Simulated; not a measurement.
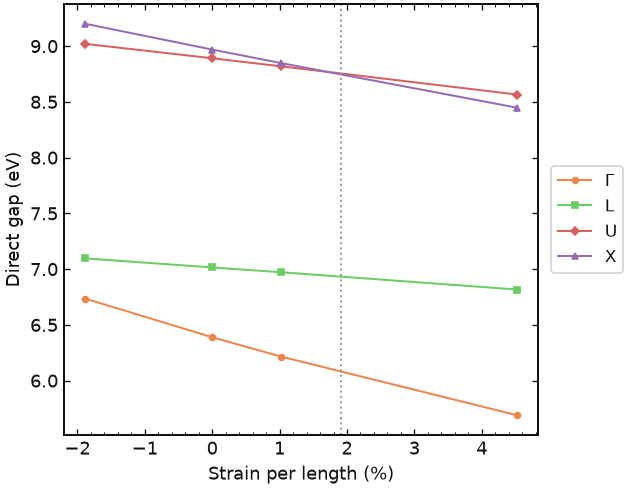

Direct gap at each named k point. The names follow the standardised cell of this lattice; in reduced coordinates of the cell that was run, L is (0.5, 0.5, 0.5), U is (0.625, 0.25, 0.625) and X is (0.5, 0, 0.5). One run is left out (dotted line).

System: rocksalt LiCl, space group Fm-3m, 2 atoms in the primitive cell, relaxed with r2SCAN; unstrained, cubic a = 5.112 Å. All lengths are scaled by the strain listed; symmetry fixes the atoms. Points keep the names and reduced coordinates of the unstrained primitive cell. Level of theory: PBE, built-in PAW set, no spin polarisation, no spin-orbit coupling, 8×8×8 k mesh, 420 eV cutoff.

| strain | Γ (eV) | L (eV) | U (eV) | X (eV) |
| --- | --- | --- | --- | --- |
| −1.88 % | 6.73 | 7.10 | 9.02 | 9.20 |
| 0 % | 6.39 | 7.01 | 8.89 | 8.97 |
| +1.02 % | 6.21 | 6.97 | 8.82 | 8.85 |
| +4.52 % | 5.69 | 6.82 | 8.57 | 8.45 |

**What does the missing run, at +1.91 %, give?**

Fits through the other points give 6.07 eV at Γ (a parabola), 6.93 eV at L (a straight line), 8.75 eV at U (a straight line) and 8.75 eV at X (a straight line). The run itself gives 6.07, 6.93, 8.75 and 8.74 eV, within 0.01 eV of the estimates.

**How fast do these gaps move with strain?**

Straight lines through the points have slopes of −163 at Γ, −44 at L, −71 at U and −117 at X (meV for each 1 % of strain). The points bend away from straight lines by up to 0.03 eV, so these are means over the range.

LDA, GGA and most meta-GGA functionals understate gaps.

Cost: 5 timed runs behind this (PBE single point; inputs of 2 atoms) took 0.31 to 0.87 s of wall time each (median 0.37 s), on 4 threads of various Arm Neoverse and Intel Xeon processors. Launch command: `dft run input.yaml --threads 4 --pin off --max-ram 5529MiB --backend cpu --events-out ev --progress --plain --runs-dir out`. The hosts were shared, and the program was a development build.
